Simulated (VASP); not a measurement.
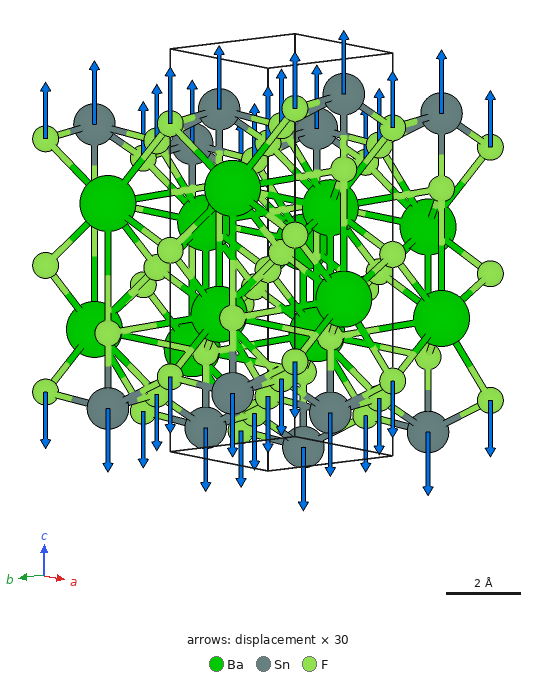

This is a relaxation of a crystal of BaSnF4 (set up in P4/nmm). The starting structure is drawn; blue arrows show the displacements (the part carried along by the change of the cell is left out), magnified 30 times.

A ball-and-stick model of the cell of the calculation, repeated 2 × 2 × 1 with one cell outlined, seen from a free direction.

The run lets cell and atoms move.

Computed with Kohn-Sham DFT of a periodic cell, PBEsol, VASP PAW PBE potentials, recommended in VASP.

Input file:
```
PREC = Accurate
ENCUT = 600
EDIFF = 1E-6
ISMEAR = 0
SIGMA = 0.03
LREAL = False
LASPH = True
NELM = 80
ALGO = Normal
ISIF = 3
LWAVE = False
LCHARG = False
GGA = PS
IBRION = 2
NSW = 90
EDIFFG = -0.01
KPAR = 4
```

Launched with:
```bash
cat potpaw_PBE.64/Ba_sv/POTCAR potpaw_PBE.64/Sn_d/POTCAR potpaw_PBE.64/F/POTCAR > POTCAR
mpirun -np 4 vasp_std > vasp.out
```

**What did the optimiser do to the structure, and how much energy did it gain?**

The energy falls by 1.1 meV per atom in 26 geometry steps. Largest force component: 0.098 eV/Å at the start, 0.0082 eV/Å at the end. Pressure: −0.48 GPa at the start and −0.01 GPa at the end. The largest moves relative to the cell, 0.060 Å, are those of Sn atoms. Largest moves by element: Sn 0.060 Å, F 0.053 Å, Ba 0.009 Å. The volume changes by −2.5 %, with a = b 4.334 → 4.343 Å (+0.2 %), c 11.154 → 10.827 Å (−2.9 %). Near-neighbour distances that change, for instance: Ba–F 3.593 → 3.491 Å, Ba–F 2.638 → 2.622 Å, Ba–F 2.950 → 2.943 Å. The space group stays P4/nmm (No. 129).

Time and hardware: the PBEsol cell relaxation behind this (12 atoms in its input) took 43 min of wall time on 4 MPI ranks of Intel Xeon Platinum 8259CL (Skylake/Cascade Lake). The host was shared with other jobs, which can slow a run.
